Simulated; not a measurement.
Al3GaN4 and related structures: several calculations on one system

### Relaxation

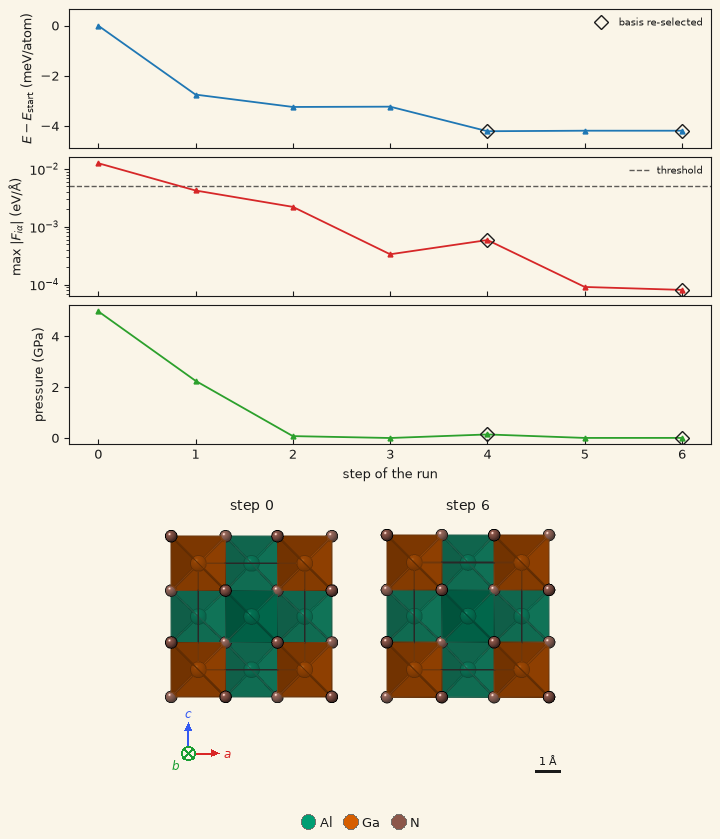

First and last geometry of a relaxation of crystalline Al₃GaN₄ (set up in P-43m), with the history of the run. Style: polyhedral. Shown: the cell of the calculation, along the b axis.

Method: DFT PBE, scalar-relativistic, plane waves, PAW. (plane-wave cutoff 420 eV; k-point mesh 6 × 6 × 6; occupations gaussian; smearing width 0.02 eV; no spin polarisation; cell and atoms relaxed; force threshold 0.005 eV/Å; at most 80 steps)

> Did the run converge, and what did it change?

It converged. The atoms keep their places relative to the cell (all moves are under 0.005 Å). Cell: a = b = c 4.401 → 4.439 Å (+0.8 %). Volume +2.6 %. Some distances before and after: Ga–N 1.950 → 1.968 Å, Al–N 1.892 → 1.907 Å. The space group stays P-43m (No. 215). Over 4 accepted moves (6 points after the start) the energy falls by 4.2 meV per atom. Largest force component: 0.013 eV/Å at the start, under 0.0001 eV/Å at the end. Pressure: 4.99 GPa at the start and 0.01 GPa at the end. At 2 points the geometry stayed and the basis and grid were re-selected for the new cell (energy shift of 1.0 meV per atom at most each time).

| step | E − E(0), meV/atom | largest force component, eV/Å | pressure, GPa | volume, Å³/atom | note |
| --- | --- | --- | --- | --- | --- |
| 0 | 0.00 | 0.0127 | 4.99 | 10.658 |  |
| 1 | -2.75 | 0.0043 | 2.25 | 10.800 |  |
| 2 | -3.24 | 0.0022 | 0.08 | 10.919 |  |
| 3 | -3.23 | 0.0003 | 0.00 | 10.923 |  |
| 4 | -4.21 | 0.0006 | 0.14 | 10.923 | same geometry, new basis |
| 5 | -4.19 | 0.0001 | 0.00 | 10.931 |  |
| 6 | -4.19 | 0.0001 | 0.01 | 10.931 | same geometry, new basis |

### Relaxation

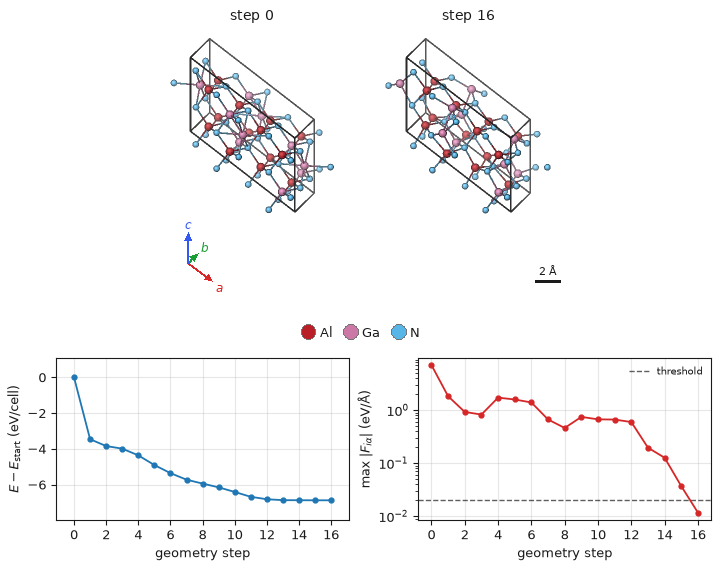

First and last geometry of a relaxation of a defect cell of composition Al$_{6}$Ga$_{3}$N$_{8}$, with the history of the run. Style: ball-and-stick. Shown: the larger cell on standard axes (2 times the calculation's cell) (origin shifted), slightly off an axis.

Case: Ga interstitial, charge +0, atoms relaxed.

Method: DFT PBE, scalar-relativistic, plane waves, PAW.

Input
```yaml
crystal:
  lattice:
    - [-4.4386454926, 4.4386454926, 0.0]
    - [0.0, 4.4386454926, -4.4386454926]
    - [-4.4386454926, 0.0, -4.4386454926]
  atoms:
    - { symbol: Al, position: [0.0, 0.5, 0.5] }
    - { symbol: Al, position: [0.5, 0.0, 0.0] }
    - { symbol: Al, position: [0.0, 0.0, 0.5] }
    - { symbol: Al, position: [0.5, 0.5, 0.0] }
    - { symbol: Al, position: [0.0, 0.5, 0.0] }
    - { symbol: Al, position: [0.5, 0.0, 0.5] }
    - { symbol: Ga, position: [0.5, 0.5, 0.5] }
    - { symbol: Ga, position: [0.0, 0.0, 0.0] }
    - { symbol: "N", position: [0.6279749137, 0.116075259, 0.6279749137] }
    - { symbol: "N", position: [0.1279749137, 0.616075259, 0.1279749137] }
    - { symbol: "N", position: [0.6279749137, 0.6279749137, 0.6279749137] }
    - { symbol: "N", position: [0.1279749137, 0.1279749137, 0.1279749137] }
    - { symbol: "N", position: [0.116075259, 0.6279749137, 0.6279749137] }
    - { symbol: "N", position: [0.616075259, 0.1279749137, 0.1279749137] }
    - { symbol: "N", position: [0.6279749137, 0.6279749137, 0.116075259] }
    - { symbol: "N", position: [0.1279749137, 0.1279749137, 0.616075259] }
    - { symbol: Ga, position: [0.3638954651, 0.8826098013, 0.3728533249], spin: 1.0 }
basis:
  ecutwfc: 420
  xc_grid: 2
kpoints:
  mp_grid: { grid: [2, 2, 2], shift: [0.0, 0.0, 0.0] }
hamiltonian:
  xc: pbe
scf:
  occupations: { method: gaussian, width: 0.02 }
output:
  forces: true
  stress: false
  eigenvalues: true
  populations: true
  write_density: true
  write_potential: true
  elf: true
  volumetric_format: npy
magnetization:
  spin_polarized: true
relax:
  adjacent_minimum: "off"
  f_tol: 0.02
  max_steps: 60
```

Run as
```bash
dft run input.yaml --threads 4 --pin off --max-ram 10240MiB --backend cpu --events-out ev --progress --plain --runs-dir out
```

> What do the curves and the structures tell?

It converged. The energy falls by 6.872 eV per cell of the calculation in 16 geometry steps. The largest force component goes from 7.1 to 0.012 eV/Å. The atom that moves furthest is Ga17 (1.55 Å along [−2 −3 −1]). By element the largest moves are Ga 1.55 Å, N 0.34 Å, Al 0.29 Å. The cell stays as it was. Among the contacts that change: N10–Ga17 3.832 → 2.073 Å, Al6–Ga17 1.952 → 3.523 Å, N14–Ga17 2.209 → 3.560 Å, N16–Ga17 2.169 → 3.520 Å. New bonds form, among them: N10–Ga17 (3.83 → 2.07 Å). Bonds break, among them: N14–Ga17 (2.21 → 3.56 Å), N16–Ga17 (2.17 → 3.52 Å). Bond angles that change, for instance: N9–Ga7–Ga17 178.5° → 99.9°, N13–Ga17–N15 91.1° → 155.0°, Al1–N13–Ga17 124.0° → 78.4°. The program noted that the starting moments weren't kept.

Limits of the set-up: the k-point mesh is coarse for a cell with partly filled bands; the periodic images lie only 6.3 Å apart, so the values are limited by the cell's size.

### Path

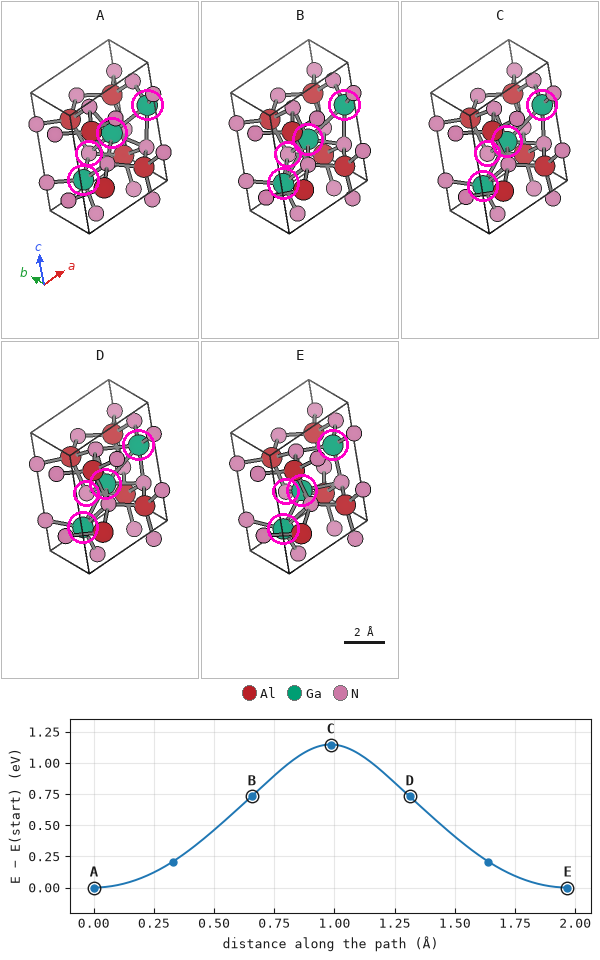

NEB run on a defect cell of composition Al6Ga3N8 (17 atoms in the cell). Images are numbered from 0 (start) to 6 (end). Frames A to E are images 0, 2, 3, 4, 6. A ball-and-stick model of the reduced simulation cell (origin moved), seen slightly off an axis. The atoms that move most are ringed. Lengths and directions refer to the drawn axes. Bonds to atoms that aren't drawn are left out.

The calculation used an electronic-structure code, DFT PBE, scalar-relativistic, plane waves, PAW. Run with plane-wave cutoff 420 eV; k-point mesh 2 × 2 × 2; Gaussian smearing 0.02 eV; 5 movable images; climbing image.

Question: Describe the mechanism and the energy profile.

Answer: The barrier is about 1.15 eV in both directions, with image 3 at the top; the ends have the same energy. A Ga atom travels furthest, 1.01 Å from end to end, roughly along [−1 1 −1], on a straight line. It doesn't move alone: Ga (0.75 Å), Ga (0.75 Å) move with it. The band converged in 7 iterations. The largest component of the band force went from 1.3 to 0.022 eV/Å. The climbing image converged on the top of the path. Its curvatures weren't checked.

Limits of the set-up: the cell has an odd number of electrons but was run without spin polarisation; the k-point mesh is coarse for a cell with partly filled bands; the periodic images lie only 6.3 Å apart, so the values are limited by the cell's size.

Wall-clock times with 17 atoms in the input, where recorded: PBE path search, 2 min; PBE relaxation, 2.8 min. They ran on 4 threads of Arm Neoverse N1. Each time covers all that its run computed. The hosts were shared with other jobs. The program was a development build.
